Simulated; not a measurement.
Nudged elastic band, with input and output: Pd7Te16 (part 1 of 4)

Pd7Te16 (defect cell, 23 atoms in the cell), computed with DFT with PBE, PAW plane waves, no spin polarisation.

The structure derives from an entry of the Crystallography Open Database.

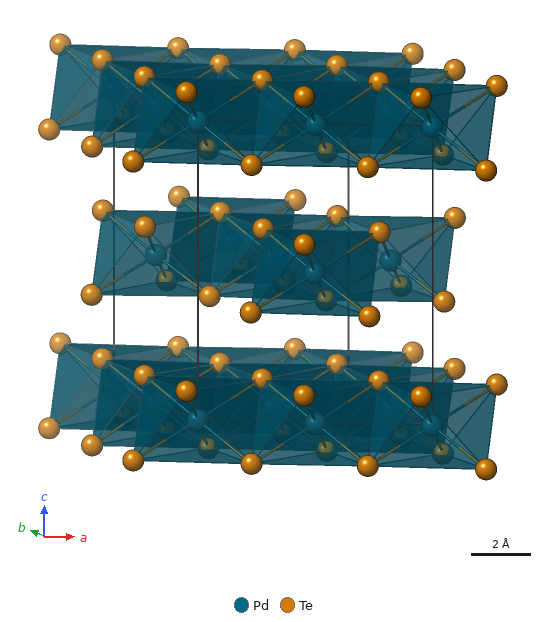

Figure 1. The starting structure (polyhedral view of the reduced cell, seen slightly off an axis; polyhedra are completed across the faces of the cell).

**Input**
```yaml
crystal:
  lattice:
    - [4.03828217, 6.9945099, 0.0]
    - [-4.038282, 6.9945098, 0.0]
    - [0.0, 0.0, 10.26213]
  atoms:
    - { symbol: Pd, position: [-0.00031212, -0.00221161, 0.00219795] }
    - { symbol: Te, position: [0.16880667, 0.16621497, 0.12716941] }
    - { symbol: Te, position: [0.33492699, 0.33034085, 0.37256044] }
    - { symbol: Te, position: [0.165921, 0.16411249, 0.62102602] }
    - { symbol: Te, position: [0.33419373, 0.3288949, 0.87772339] }
    - { symbol: Pd, position: [0.00151707, 0.49430144, -0.00240466] }
    - { symbol: Te, position: [0.16162651, 0.67086536, 0.12776297] }
    - { symbol: Te, position: [0.33750179, 0.8330512, 0.3736588] }
    - { symbol: Pd, position: [-0.00205757, 0.50450695, 0.50278053] }
    - { symbol: Te, position: [0.16864588, 0.66831418, 0.6195006] }
    - { symbol: Te, position: [0.33287636, 0.83473643, 0.87644949] }
    - { symbol: Pd, position: [0.50148908, 0.00341993, 0.00342839] }
    - { symbol: Te, position: [0.66344946, 0.16883053, 0.1248198] }
    - { symbol: Te, position: [0.83260208, 0.3348414, 0.37518988] }
    - { symbol: Pd, position: [0.49686601, 0.00166446, 0.50130271] }
    - { symbol: Te, position: [0.67093363, 0.16562862, 0.6242726] }
    - { symbol: Te, position: [0.83101385, 0.33377282, 0.87182983] }
    - { symbol: Pd, position: [0.50389956, 0.49536222, 0.00070421] }
    - { symbol: Te, position: [0.66673481, 0.67016673, 0.12808589] }
    - { symbol: Te, position: [0.83343826, 0.83249947, 0.37579912] }
    - { symbol: Pd, position: [0.50099923, 0.49987054, 0.49804119] }
    - { symbol: Te, position: [0.6655424, 0.66813617, 0.62435579] }
    - { symbol: Te, position: [0.83093142, 0.83356461, 0.87383028] }
kpoints:
  mp_grid: { grid: [2, 2, 2] }
magnetization:
  spin_polarized: false
scf:
  occupations: { method: fermi_dirac, width: 0.1 }
hamiltonian:
  pseudopotentials: { kind: paw }
  xc: pbe
basis:
  ecutwfc: 420
neb:
  images: 3
  relax_end_points: true
  climbing: true
  f_tol: 0.1
  max_iterations: 40
  order_check: false
  final_atoms:
    - { symbol: Pd, position: [-0.00031212, -0.00221161, 0.00219795] }
    - { symbol: Te, position: [0.16880667, 0.16621497, 0.12716941] }
    - { symbol: Te, position: [0.33492699, 0.33034085, 0.37256044] }
    - { symbol: Te, position: [0.165921, 0.16411249, 0.62102602] }
    - { symbol: Te, position: [0.33419373, 0.3288949, 0.87772339] }
    - { symbol: Pd, position: [0.00151707, 0.49430144, -0.00240466] }
    - { symbol: Te, position: [0.16162651, 0.67086536, 0.12776297] }
    - { symbol: Te, position: [0.33750179, 0.8330512, 0.3736588] }
    - { symbol: Pd, position: [-0.00205757, 0.50450695, 0.50278053] }
    - { symbol: Te, position: [0.16864588, 0.66831418, 0.6195006] }
    - { symbol: Te, position: [0.33287636, 0.83473643, 0.87644949] }
    - { symbol: Pd, position: [0.50148908, 0.00341993, 0.00342839] }
    - { symbol: Te, position: [0.66344946, 0.16883053, 0.1248198] }
    - { symbol: Te, position: [0.83260208, 0.3348414, 0.37518988] }
    - { symbol: Pd, position: [0.00085526, -0.00320196, 0.4975738] }
    - { symbol: Te, position: [0.67093363, 0.16562862, 0.6242726] }
    - { symbol: Te, position: [0.83101385, 0.33377282, 0.87182983] }
    - { symbol: Pd, position: [0.50389956, 0.49536222, 0.00070421] }
    - { symbol: Te, position: [0.66673481, 0.67016673, 0.12808589] }
    - { symbol: Te, position: [0.83343826, 0.83249947, 0.37579912] }
    - { symbol: Pd, position: [0.50099923, 0.49987054, 0.49804119] }
    - { symbol: Te, position: [0.6655424, 0.66813617, 0.62435579] }
    - { symbol: Te, position: [0.83093142, 0.83356461, 0.87383028] }
```

Machine: 4 threads of Intel Xeon (Sapphire Rapids), 192 GiB of memory available, shared host.

Run as:
```bash
dft run input.yaml --threads 4 --pin off --max-ram 8192MiB --backend cpu --events-out ev --progress --plain --runs-dir out
```

**Output**
```
Warning: neb: disabling space-group detection — the band's intermediate images generally break the endpoint symmetry, so no spatial operation reduces the k-mesh or symmetrises the density, except that a semilocal band can use its path's symmetry ahead of convergence; time reversal is kept, so that k and −k are solved as one point where they differ and the mesh holds both, and exact exchange and, on two spinor components, a DFT+U term hold to it where the run has them: on two components no moment then forms, and a state that bears one, which a typed moment (crystal.atoms[].spin; refused beside efield: under a hybrid functional) reaches, can lie lower, under hf by electronvolts; crystal.symmetry.detect: false (a key that needs symmetry detection or time reversal refuses this as the deck is read) with time_reversal: false beside it drops time reversal too
Engine: dft, x86_64-unknown-linux-gnu
Pseudopotentials: kind: paw
Pseudopotential: Pd, paw, valence charge 18, recommended cutoff 420 eV (normal), Pd.paw
Pseudopotential: Te, paw, valence charge 16, recommended cutoff 420 eV (normal), Te.paw
Functional definition: PBE
  parameter kappa = 0.804
  parameter beta = 0.06672455060314922
  exchange = pbe_x(kappa = kappa, mu = beta*pi^2/3)
  correlation = pbe_c(beta = beta)
parallel-image band execution: 3 concurrent image workers
NEB image 0
Crystal: 23 atoms, lattice volume = 579.724 Å³
Basis set: ecut = 420 eV, 11333 PW (Γ), exchange–correlation on 108×108×144 points (8 copies of the dense FFT grid, shifted against one another)
Bands: 230, of which v1, the nominal top of the filled ones, is band 191 counted from 1 (190 counted from 0)
Symmetry: 1 space group operations
k-points: 8
Non-local potential: Pd, projectors of the file, l = 0: 2, l = 1: 2, l = 2: 2, l = 3: 1
Non-local potential: Te, projectors of the file, l = 0: 2, l = 1: 2, l = 2: 2, l = 3: 2
PAW form: soft (Blöchl's): semilocal exchange-correlation on the pseudo side does not see the compensation charge
PAW one-centre angular grid: Pd, 590 points (default); XC on 64 Gauss nodes
PAW one-centre angular grid: Te, 590 points (default); XC on 64 Gauss nodes
Initial density: superposition of atomic densities (neutral atoms: chi_scale 0, normalization atom), corrected by the library's trained network
Initial wavefunctions: pseudopotential atomic-orbital guess
Functional: x = pbe(κ = 0.804, μ = 0.2195149727645171), c = pbe(β = 0.06672455060314922)
SCF iter   1: F=—  HF=-160494.665402 eV  |F-HF|=—  |Δ(HF+E_count)|=         —  Δρ=2.98e-3  dr2=8.95e-2  ethr=1.77e-3  ⟨swp⟩=5.9  Hψ=6815  notcnv=0  defer=121
preconditioner: auto → LDOS  [metal: Δε(μ)=0.014 eV  Ē_g=8.957 eV  σ=0.100 eV  W_gap=0.04  n_scr=158 (ndim 8)  ℏωp=19.9 eV  f_vac=0.016  D(μ)=12.95/eV (n_scr^D=84)  β→1.0]
SCF iter   2: F=—  HF=-160494.671199 eV  |F-HF|=—  |Δ(HF+E_count)|=   5.80e-3  Δρ=1.95e-3  dr2=2.47e-2  ethr=2.34e-5  ⟨swp⟩=2.0  Hψ=3591  notcnv=0  defer=141
SCF iter   3: F=—  HF=-160494.667276 eV  |F-HF|=—  |Δ(HF+E_count)|=   3.92e-3  Δρ=7.34e-4  dr2=4.10e-3  ethr=6.46e-6  ⟨swp⟩=2.0  Hψ=3167  notcnv=0  defer=141
SCF iter   4: F=—  HF=-160494.666506 eV  |F-HF|=—  |Δ(HF+E_count)|=   7.71e-4  Δρ=1.48e-4  dr2=2.20e-4  ethr=1.07e-6  ⟨swp⟩=2.0  Hψ=2919  notcnv=0  defer=141
SCF iter   5: F=—  HF=-160494.666529 eV  |F-HF|=—  |Δ(HF+E_count)|=   2.37e-5  Δρ=3.68e-5  dr2=1.61e-5  ethr=5.76e-8  ⟨swp⟩=2.0  Hψ=3086  notcnv=0  defer=141
SCF iter   6: F=—  HF=-160494.666905 eV  |F-HF|=—  |Δ(HF+E_count)|=   3.76e-4  Δρ=1.03e-5  dr2=7.95e-7  ethr=4.21e-9  ⟨swp⟩=2.0  Hψ=3017  notcnv=0  defer=141
SCF iter   7: F=-160494.666906 eV  HF=-160494.666906 eV  |F-HF|=2.02e-8  |Δ(HF+E_count)|=   3.45e-7  Δρ=3.37e-6  dr2=8.66e-8  ethr=2.62e-11  ⟨swp⟩=5.0  Hψ=6133  notcnv=0
SCF 1 converged in 7 iterations: F = -160494.666906 eV  dr2 = 8.66e-8
  greatest PAW one-centre occupation: 0.999 electrons in one spin orbital (limit 2), on the Pd atom at site 5 (counted from 0), in its partial waves of l = 0
NSCF: frozen V_eff on 8 k-points
NEB image 4
SCF iter   1: F=—  HF=-160494.677524 eV  |F-HF|=—  |Δ(HF+E_count)|=         —  Δρ=2.96e-3  dr2=8.72e-2  ethr=1.77e-3  ⟨swp⟩=5.9  Hψ=6864  notcnv=0  defer=124
preconditioner: auto → LDOS  [metal: Δε(μ)=0.018 eV  Ē_g=8.973 eV  σ=0.100 eV  W_gap=0.04  n_scr=158 (ndim 8)  ℏωp=19.9 eV  f_vac=0.016  D(μ)=12.92/eV (n_scr^D=84)  β→1.0]
SCF iter   2: F=—  HF=-160494.683752 eV  |F-HF|=—  |Δ(HF+E_count)|=   6.23e-3  Δρ=1.96e-3  dr2=2.49e-2  ethr=2.28e-5  ⟨swp⟩=2.0  Hψ=3551  notcnv=0  defer=138
SCF iter   3: F=—  HF=-160494.679822 eV  |F-HF|=—  |Δ(HF+E_count)|=   3.93e-3  Δρ=7.20e-4  dr2=3.92e-3  ethr=6.51e-6  ⟨swp⟩=2.0  Hψ=3202  notcnv=0  defer=138
SCF iter   4: F=—  HF=-160494.679106 eV  |F-HF|=—  |Δ(HF+E_count)|=   7.17e-4  Δρ=1.34e-4  dr2=1.95e-4  ethr=1.03e-6  ⟨swp⟩=2.0  Hψ=2986  notcnv=0  defer=138
SCF iter   5: F=—  HF=-160494.679105 eV  |F-HF|=—  |Δ(HF+E_count)|=   4.12e-7  Δρ=3.54e-5  dr2=1.56e-5  ethr=5.11e-8  ⟨swp⟩=2.0  Hψ=3095  notcnv=0  defer=138
SCF iter   6: F=—  HF=-160494.679484 eV  |F-HF|=—  |Δ(HF+E_count)|=   3.79e-4  Δρ=9.71e-6  dr2=7.46e-7  ethr=4.08e-9  ⟨swp⟩=2.0  Hψ=3029  notcnv=0  defer=138
SCF iter   7: F=-160494.679484 eV  HF=-160494.679484 eV  |F-HF|=3.18e-8  |Δ(HF+E_count)|=   2.77e-7  Δρ=3.24e-6  dr2=8.98e-8  ethr=2.62e-11  ⟨swp⟩=5.0  Hψ=6126  notcnv=0
SCF 2 converged in 7 iterations: F = -160494.679484 eV  dr2 = 8.98e-8
[... from here on the iterations of each SCF are left out, up to the last one ...]
NSCF: frozen V_eff on 8 k-points
NEB end point (image 0): max|allowed force component| = 1.587e0 eV/Å (the criterion of neb.relax_end_points is 2.000e-2)
NEB end point (image 4): max|allowed force component| = 1.257e0 eV/Å (the criterion of neb.relax_end_points is 2.000e-2)
NEB image 0, for its relaxation
Initial density: handed on by an earlier stage of this run
Initial wavefunctions: those handed on with the density
preconditioner: auto → LDOS  [metal: Δε(μ)=0.021 eV  Ē_g=8.955 eV  σ=0.100 eV  W_gap=0.05  n_scr=158 (ndim 8)  ℏωp=19.9 eV  f_vac=0.013  D(μ)=12.99/eV (n_scr^D=84)  β→1.0]
SCF 3 converged in 2 iterations: F = -160494.666905 eV  dr2 = 9.75e-8
NEB image 0, for its relaxation
preconditioner: auto → Kerker (q_TF=auto, 2.545 Å⁻¹)  [metal: Δε(μ)=0.003 eV  Ē_g=8.775 eV  σ=0.100 eV  W_gap=0.01  n_scr=158 (ndim 8)  ℏωp=19.9 eV  f_vac=0.008  D(μ)=13.66/eV (n_scr^D=96)]
SCF 4 converged in 9 iterations: F = -160495.371913 eV  dr2 = 4.07e-8
NEB image 0, for its relaxation
preconditioner: auto → Kerker (q_TF=auto, 2.545 Å⁻¹)  [metal: Δε(μ)=0.001 eV  Ē_g=8.786 eV  σ=0.100 eV  W_gap=0.00  n_scr=158 (ndim 8)  ℏωp=19.9 eV  f_vac=0.010  D(μ)=11.66/eV (n_scr^D=72)]
SCF 5 converged in 9 iterations: F = -160495.478309 eV  dr2 = 4.60e-8
NEB image 0, for its relaxation
preconditioner: auto → Kerker (q_TF=auto, 2.545 Å⁻¹)  [metal: Δε(μ)=0.027 eV  Ē_g=8.781 eV  σ=0.100 eV  W_gap=0.07  n_scr=158 (ndim 8)  ℏωp=19.9 eV  f_vac=0.010  D(μ)=11.49/eV (n_scr^D=60)]
SCF 6 converged in 7 iterations: F = -160495.483130 eV  dr2 = 4.20e-8
NEB image 0, for its relaxation
preconditioner: auto → LDOS  [metal: Δε(μ)=0.019 eV  Ē_g=8.783 eV  σ=0.100 eV  W_gap=0.05  n_scr=158 (ndim 8)  ℏωp=19.9 eV  f_vac=0.011  D(μ)=10.36/eV (n_scr^D=58)  β→1.0]
SCF 7 converged in 7 iterations: F = -160495.483607 eV  dr2 = 5.13e-8
NEB image 0, for its relaxation
preconditioner: auto → Kerker (q_TF=auto, 2.545 Å⁻¹)  [metal: Δε(μ)=0.110 eV  Ē_g=8.778 eV  σ=0.100 eV  W_gap=0.26  n_scr=158 (ndim 8)  ℏωp=19.9 eV  f_vac=0.009  D(μ)=9.56/eV (n_scr^D=52)]
SCF 8 converged in 9 iterations: F = -160495.498379 eV  dr2 = 4.94e-8
NEB image 0, for its relaxation
preconditioner: auto → Kerker (q_TF=auto, 2.545 Å⁻¹)  [metal: Δε(μ)=0.115 eV  Ē_g=8.786 eV  σ=0.100 eV  W_gap=0.28  n_scr=158 (ndim 8)  ℏωp=19.9 eV  f_vac=0.009  D(μ)=9.23/eV (n_scr^D=52)]
SCF 9 converged in 8 iterations: F = -160495.511322 eV  dr2 = 5.37e-8
NEB image 0, for its relaxation
preconditioner: auto → Kerker (q_TF=auto, 2.545 Å⁻¹)  [metal: Δε(μ)=0.095 eV  Ē_g=8.785 eV  σ=0.100 eV  W_gap=0.23  n_scr=158 (ndim 8)  ℏωp=19.9 eV  f_vac=0.009  D(μ)=9.69/eV (n_scr^D=52)]
SCF 10 converged in 7 iterations: F = -160495.510500 eV  dr2 = 4.54e-8
NEB image 0, for its relaxation
preconditioner: auto → Kerker (q_TF=auto, 2.545 Å⁻¹)  [metal: Δε(μ)=0.111 eV  Ē_g=8.787 eV  σ=0.100 eV  W_gap=0.27  n_scr=158 (ndim 8)  ℏωp=19.9 eV  f_vac=0.009  D(μ)=9.35/eV (n_scr^D=52)]
SCF 11 converged in 7 iterations: F = -160495.511497 eV  dr2 = 2.48e-8
NEB image 0
preconditioner: auto → Kerker (q_TF=auto, 2.545 Å⁻¹)  [metal: Δε(μ)=0.109 eV  Ē_g=8.786 eV  σ=0.100 eV  W_gap=0.26  n_scr=158 (ndim 8)  ℏωp=19.9 eV  f_vac=0.009  D(μ)=9.36/eV (n_scr^D=52)]
SCF 12 converged in 6 iterations: F = -160495.511497 eV  dr2 = 4.45e-12
NSCF: frozen V_eff on 8 k-points
NEB end point (image 0): relaxed in 65 SCF iterations, 0.844591 eV lower, largest move of an atom 0.337 Å; not tested for a saddle point
NEB image 4, for its relaxation
preconditioner: auto → LDOS  [metal: Δε(μ)=0.026 eV  Ē_g=8.970 eV  σ=0.100 eV  W_gap=0.07  n_scr=158 (ndim 8)  ℏωp=19.9 eV  f_vac=0.013  D(μ)=12.97/eV (n_scr^D=84)  β→1.0]
SCF 13 converged in 3 iterations: F = -160494.679484 eV  dr2 = 7.78e-9
NEB image 4, for its relaxation
preconditioner: auto → Kerker (q_TF=auto, 2.545 Å⁻¹)  [metal: Δε(μ)=0.007 eV  Ē_g=8.732 eV  σ=0.100 eV  W_gap=0.02  n_scr=158 (ndim 8)  ℏωp=19.9 eV  f_vac=0.007  D(μ)=13.85/eV (n_scr^D=96)]
SCF 14 converged in 9 iterations: F = -160495.370687 eV  dr2 = 6.43e-8
NEB image 4, for its relaxation
preconditioner: auto → Kerker (q_TF=auto, 2.545 Å⁻¹)  [metal: Δε(μ)=0.027 eV  Ē_g=8.755 eV  σ=0.100 eV  W_gap=0.07  n_scr=158 (ndim 8)  ℏωp=19.9 eV  f_vac=0.010  D(μ)=12.24/eV (n_scr^D=72)]
SCF 15 converged in 9 iterations: F = -160495.450941 eV  dr2 = 1.81e-8
NEB image 4, for its relaxation
preconditioner: auto → LDOS  [metal: Δε(μ)=0.040 eV  Ē_g=8.783 eV  σ=0.100 eV  W_gap=0.10  n_scr=158 (ndim 8)  ℏωp=19.9 eV  f_vac=0.011  D(μ)=10.97/eV (n_scr^D=60)  β→1.0]
SCF 16 converged in 7 iterations: F = -160495.491891 eV  dr2 = 5.11e-8
NEB image 4, for its relaxation
preconditioner: auto → LDOS  [metal: Δε(μ)=0.005 eV  Ē_g=8.765 eV  σ=0.100 eV  W_gap=0.01  n_scr=158 (ndim 8)  ℏωp=19.9 eV  f_vac=0.011  D(μ)=11.18/eV (n_scr^D=60)  β→1.0]
SCF 17 converged in 6 iterations: F = -160495.493330 eV  dr2 = 1.61e-8
NEB image 4
preconditioner: auto → LDOS  [metal: Δε(μ)=0.001 eV  Ē_g=8.771 eV  σ=0.100 eV  W_gap=0.00  n_scr=158 (ndim 8)  ℏωp=19.9 eV  f_vac=0.011  D(μ)=11.18/eV (n_scr^D=60)  β→1.0]
SCF 18 converged in 3 iterations: F = -160495.493330 eV  dr2 = 1.34e-9
NSCF: frozen V_eff on 8 k-points
NEB end point (image 4): relaxed in 34 SCF iterations, 0.813846 eV lower, largest move of an atom 0.292 Å; not tested for a saddle point
NEB image 1
preconditioner: auto → LDOS  [metal: Δε(μ)=0.043 eV  Ē_g=8.841 eV  σ=0.100 eV  W_gap=0.11  n_scr=158 (ndim 8)  ℏωp=19.9 eV  f_vac=0.011  D(μ)=14.76/eV (n_scr^D=96)  β→1.0]
preconditioner: auto → Kerker (q_TF=auto, 2.545 Å⁻¹)  [metal: Δε(μ)=0.045 eV  Ē_g=8.843 eV  σ=0.100 eV  W_gap=0.11  n_scr=158 (ndim 8)  ℏωp=19.9 eV  f_vac=0.010  D(μ)=14.86/eV (n_scr^D=96)  β→0.5]
SCF 19 converged in 9 iterations: F = -160489.867756 eV  dr2 = 1.61e-8
NEB image 2
preconditioner: auto → LDOS  [metal: Δε(μ)=0.047 eV  Ē_g=8.906 eV  σ=0.100 eV  W_gap=0.12  n_scr=158 (ndim 8)  ℏωp=19.9 eV  f_vac=0.011  D(μ)=13.76/eV (n_scr^D=96)  β→1.0]
preconditioner: auto → Kerker (q_TF=auto, 2.545 Å⁻¹)  [metal: Δε(μ)=0.059 eV  Ē_g=8.911 eV  σ=0.100 eV  W_gap=0.14  n_scr=158 (ndim 8)  ℏωp=19.9 eV  f_vac=0.010  D(μ)=13.91/eV (n_scr^D=96)  β→0.5]
SCF 20 converged in 9 iterations: F = -160478.316547 eV  dr2 = 5.20e-8
NEB image 3
preconditioner: auto → LDOS  [metal: Δε(μ)=0.017 eV  Ē_g=8.855 eV  σ=0.100 eV  W_gap=0.04  n_scr=158 (ndim 8)  ℏωp=19.9 eV  f_vac=0.012  D(μ)=15.54/eV (n_scr^D=108)  β→1.0]
SCF 21 converged in 8 iterations: F = -160489.909323 eV  dr2 = 2.47e-8
NEB iter   1: max|band force component| = 2.680e1 eV/Å  barrier→ = 17.1949 eV  barrier← = 17.1768 eV  Δτ_max = 0.2000 Å  (49 SCF iters)
NEB image 1
preconditioner: auto → Kerker (q_TF=auto, 2.545 Å⁻¹)  [metal: Δε(μ)=0.033 eV  Ē_g=8.746 eV  σ=0.100 eV  W_gap=0.08  n_scr=158 (ndim 8)  ℏωp=19.9 eV  f_vac=0.010  D(μ)=14.00/eV (n_scr^D=96)]
SCF 22 converged in 9 iterations: F = -160492.842159 eV  dr2 = 9.38e-8
NEB image 2
preconditioner: auto → Kerker (q_TF=auto, 2.545 Å⁻¹)  [metal: Δε(μ)=0.042 eV  Ē_g=8.776 eV  σ=0.100 eV  W_gap=0.10  n_scr=158 (ndim 8)  ℏωp=19.9 eV  f_vac=0.010  D(μ)=11.89/eV (n_scr^D=72)]
SCF 23 converged in 10 iterations: F = -160487.892801 eV  dr2 = 1.92e-8
NEB image 3
preconditioner: auto → LDOS  [metal: Δε(μ)=0.046 eV  Ē_g=8.758 eV  σ=0.100 eV  W_gap=0.11  n_scr=158 (ndim 8)  ℏωp=19.9 eV  f_vac=0.011  D(μ)=14.17/eV (n_scr^D=96)  β→1.0]
SCF 24 converged in 8 iterations: F = -160492.933945 eV  dr2 = 2.99e-8
NEB iter   2: max|band force component| = 1.219e1 eV/Å  barrier→ = 7.6187 eV  barrier← = 7.6005 eV  Δτ_max = 0.1970 Å  (27 SCF iters)
[... from here on the SCF iterations and repeated set-up lines of each step are left out, up to the last step ...]
NEB image 1
SCF 25 converged in 9 iterations: F = -160493.642694 eV  dr2 = 2.30e-8
NEB image 2
SCF 26 converged in 10 iterations: F = -160491.252089 eV  dr2 = 2.75e-8
NEB image 3
SCF 27 converged in 9 iterations: F = -160493.597247 eV  dr2 = 2.12e-8
NEB iter   3: max|band force component| = 5.983e0 eV/Å  barrier→ = 4.2594 eV  barrier← = 4.2412 eV  Δτ_max = 0.2000 Å  (28 SCF iters)
NEB image 1
SCF 28 converged in 8 iterations: F = -160494.110179 eV  dr2 = 8.66e-8
NEB image 2
SCF 29 converged in 10 iterations: F = -160492.649079 eV  dr2 = 3.57e-8
NEB image 3
SCF 30 converged in 8 iterations: F = -160493.951959 eV  dr2 = 6.90e-8
NEB iter   4: max|band force component| = 2.712e0 eV/Å  barrier→ = 2.8624 eV  barrier← = 2.8443 eV  Δτ_max = 0.1878 Å  (26 SCF iters)
NEB image 1
SCF 31 converged in 8 iterations: F = -160494.234084 eV  dr2 = 4.86e-8
NEB image 2
SCF 32 converged in 8 iterations: F = -160493.218323 eV  dr2 = 3.41e-8
NEB image 3
SCF 33 converged in 8 iterations: F = -160493.970065 eV  dr2 = 5.24e-8
NEB iter   5: max|band force component| = 7.637e-1 eV/Å  barrier→ = 2.2932 eV  barrier← = 2.2750 eV  Δτ_max = 0.2000 Å  (24 SCF iters)
NEB image 1
SCF 34 converged in 8 iterations: F = -160494.071447 eV  dr2 = 4.67e-8
NEB image 2
SCF 35 converged in 8 iterations: F = -160493.432283 eV  dr2 = 9.59e-8
NEB image 3
SCF 36 converged in 8 iterations: F = -160493.866608 eV  dr2 = 3.86e-8
NEB iter   6: max|band force component| = 7.211e-1 eV/Å  barrier→ = 2.0792 eV  barrier← = 2.0610 eV  Δτ_max = 0.1946 Å  (24 SCF iters)
NEB image 1
SCF 37 converged in 8 iterations: F = -160494.020548 eV  dr2 = 6.04e-9
NEB image 2
SCF 38 converged in 8 iterations: F = -160493.452845 eV  dr2 = 6.36e-8
NEB image 3
SCF 39 converged in 8 iterations: F = -160493.766451 eV  dr2 = 1.94e-8
NEB iter   7: max|band force component| = 7.022e-1 eV/Å  barrier→ = 2.0587 eV  barrier← = 2.0405 eV  Δτ_max = 0.1014 Å  (24 SCF iters)
NEB image 1
SCF 40 converged in 7 iterations: F = -160494.086391 eV  dr2 = 9.78e-8
NEB image 2
SCF 41 converged in 8 iterations: F = -160493.445526 eV  dr2 = 3.26e-8
NEB image 3
SCF 42 converged in 7 iterations: F = -160493.803991 eV  dr2 = 6.18e-8
NEB iter   8: max|band force component| = 9.360e-1 eV/Å  barrier→ = 2.0660 eV  barrier← = 2.0478 eV  Δτ_max = 0.0502 Å  (22 SCF iters)
NEB image 1
SCF 43 converged in 7 iterations: F = -160494.130883 eV  dr2 = 4.42e-8
NEB image 2
SCF 44 converged in 8 iterations: F = -160493.595514 eV  dr2 = 2.01e-8
NEB image 3
SCF 45 converged in 7 iterations: F = -160493.803713 eV  dr2 = 4.64e-8
NEB iter   9: max|band force component| = 5.616e-1 eV/Å  barrier→ = 1.9160 eV  barrier← = 1.8978 eV  Δτ_max = 0.1013 Å  (22 SCF iters)
```

Run time: the run behind this (23 atoms in its input) took 29 min of wall time on 4 threads of Intel Xeon Platinum 8488C (Sapphire Rapids). The machine was shared, so the time is rough. The program was a development build.
